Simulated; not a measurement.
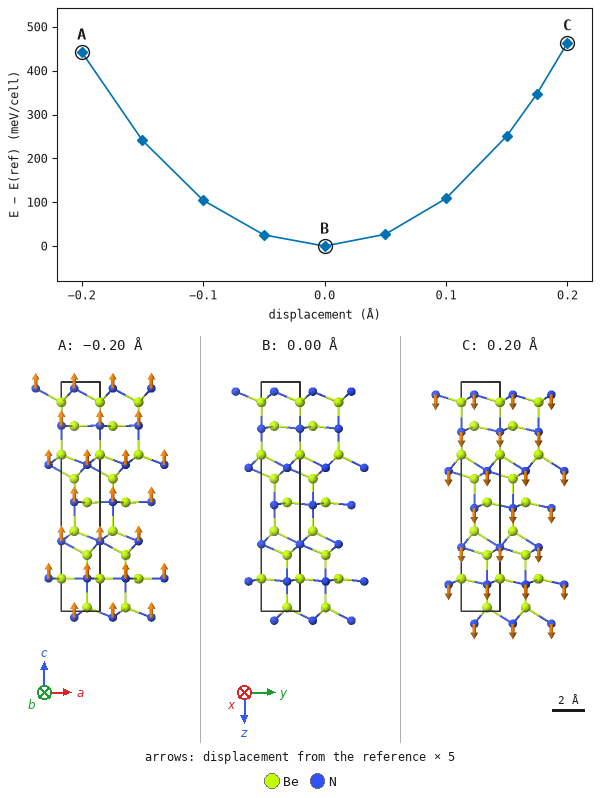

Energy scan for solid Be$_{3}$N$_{2}$ (R3m), in which the whole N sublattice is shifted rigidly, along Cartesian [0 0 1], all else fixed. The lettered frames are marked on the plot. The picture is a ball-and-stick view of the conventional cell (3 times the calculation's cell), repeated 2 × 2 × 1 with one cell outlined, seen along the b axis. Orange arrows: displacements from the reference. Lengths and directions refer to the drawn axes.

Theory: DFT LDA, scalar-relativistic, plane waves, PAW. (plane-wave cutoff 420 eV; k-point mesh 9 × 9 × 9; occupations gaussian; smearing width 0.05 eV; no spin polarisation). Energies (free energies at the smearing named) are counted from the cell as listed in its source, which wasn't relaxed.

### What does the scan show?

Of the computed points the lowest is at the displacement 0.00 Å, 0 meV/cell. At the ends of the scan the energy is 443 meV/cell (−0.20 Å) and 463 meV/cell (0.20 Å). A fit over the points gives a curvature at zero of about 21 eV/Å² per cell. The well is nearly symmetric. At the highest point the shortest interatomic distance is 1.46 Å, against 1.65 Å in the reference. The distortion keeps the space group R3m.

The computed points:

```tsv
displacement (Å)	E − E(ref) (meV/cell)
−0.200	443
−0.150	241
−0.100	104
−0.050	26
0.000	0
0.050	27
0.100	109
0.150	251
0.175	348
0.200	463
```

Time and hardware: 10 of the runs behind this (LDA single point; inputs of 5 atoms) took 6.3 to 6.6 s of wall time each (median 6.5 s), on one thread (processor not recorded). Launch command: `dft run input.yaml --threads 1 --pin off --max-ram 1228MiB --backend cpu --events-out ev --progress --plain --runs-dir out`. The program was a development build.
